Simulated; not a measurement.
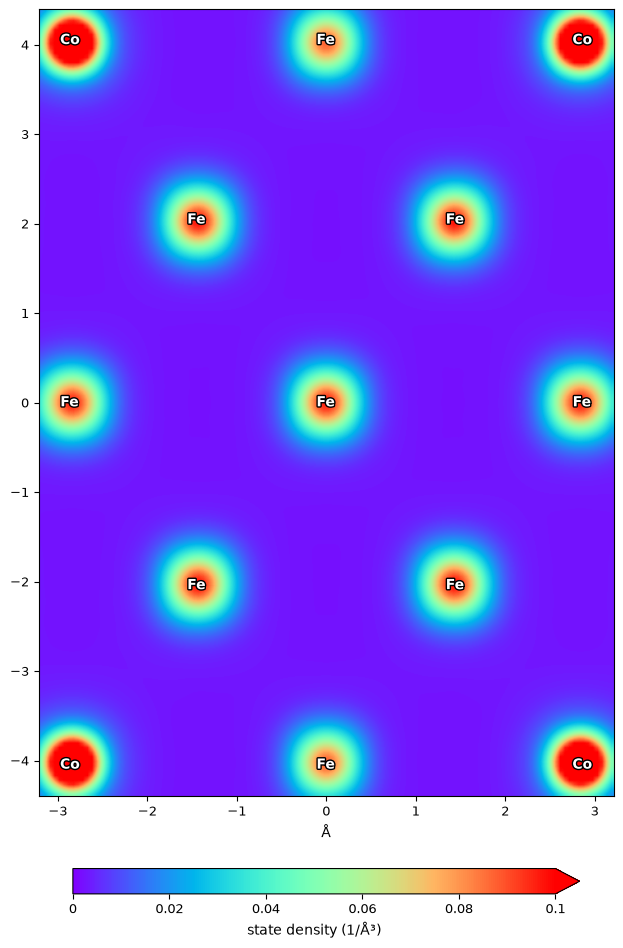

Figure. Fe15Co. Density of the Kohn–Sham states from −6.2 to −3.1 eV about the Fermi level (the middle third of the occupied valence band), scaled to one electron a cell: a map on the (101) plane of the conventional cell.

Space group Pm-3m; spin-polarised. Net moment 42.0 μB in the 16-atom cell of the calculation; not all magnetic orders were tried. r2SCAN tends to overestimate the moments of metals. The cell comes from a database of computed structures, not from a measurement.

These are results of DFT r2SCAN, scalar-relativistic, plane waves, PAW, not measurements.

The plotted fields are those of the smooth pseudo-waves, so they aren't physical inside the PAW spheres.

```yaml
crystal:
  lattice:
    - [5.72601, 0.00000, 0.00000]
    - [0.00000, 5.72601, 0.00000]
    - [0.00000, 0.00000, 5.72601]
  atoms:
    - { symbol: Fe, position: [0.50000, 0.50000, 0.50000] }
    - { symbol: Fe, position: [0.50000, 0.00000, 0.50000] }
    - { symbol: Fe, position: [0.50000, 0.50000, 0.00000] }
    - { symbol: Fe, position: [0.00000, 0.50000, 0.50000] }
    - { symbol: Fe, position: [0.50000, 0.00000, 0.00000] }
    - { symbol: Fe, position: [0.00000, 0.00000, 0.50000] }
    - { symbol: Fe, position: [0.00000, 0.50000, 0.00000] }
    - { symbol: Fe, position: [0.24772, 0.24772, 0.24772] }
    - { symbol: Fe, position: [0.24772, 0.75228, 0.24772] }
    - { symbol: Fe, position: [0.24772, 0.24772, 0.75228] }
    - { symbol: Fe, position: [0.75228, 0.24772, 0.24772] }
    - { symbol: Fe, position: [0.75228, 0.75228, 0.24772] }
    - { symbol: Fe, position: [0.24772, 0.75228, 0.75228] }
    - { symbol: Fe, position: [0.75228, 0.24772, 0.75228] }
    - { symbol: Fe, position: [0.75228, 0.75228, 0.75228] }
    - { symbol: Co, position: [0.00000, 0.00000, 0.00000] }
```

What is the character of these states?

Answer. Projected on a minimal set of atomic orbitals (Löwdin), they are Fe 3d (75 %) and Fe 4s (15 %).
- In space (atomic cells sized by Bader volumes) the density divides as Fe about 95 % and Co little.
- Its net spin polarisation is +66 % (up less down).

Run time: 42 s on 4 threads of Intel(R) Xeon(R) Platinum 8259CL CPU @ 2.50GHz (Skylake/Cascade Lake) (shared host), peak memory 2.2 GiB.
